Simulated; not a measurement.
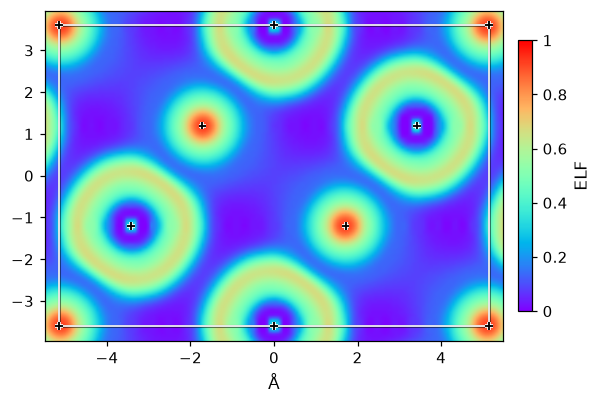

The electron localisation function on a plane through atoms (crosses mark nuclei in the plane).

Theory: DFT r2SCAN, scalar-relativistic, plane waves, PAW.

Candidates:
A. CdTe, a = 4.16 Å, b = 4.16 Å, c = 10.28 Å, α = 90.00°, β = 90.00°, γ = 120.00°. Space group R-3m; a structure from a database of computed crystals, not necessarily the ambient phase; computed pressure about 6 GPa in this cell; the program warned that the cutoff is below the recommended one.
B. TiCo, a = 2.99 Å, b = 2.99 Å, c = 2.99 Å, α = 90.00°, β = 90.00°, γ = 90.00°. Space group Pm-3m; a generated structure, not necessarily the stable one; spin-polarised.

### Which system is this?

Candidate A: CdTe on the (110) plane of the conventional cell, which holds Cd and Te. Cd–Te (2.95 Å): the ELF is about 0.45 at the midpoint and 0.15 at its lowest between the atoms.

Of two timed runs behind this (r2SCAN cell relaxation; inputs of 2 to 6 atoms), the shorter took 25 s of wall time and the longer 5 min, on 2 to 5 threads of AMD EPYC 7R43 (Zen 3) or Intel Xeon 6975P-C (Granite Rapids). The hosts were shared with other jobs. The program was a development build.
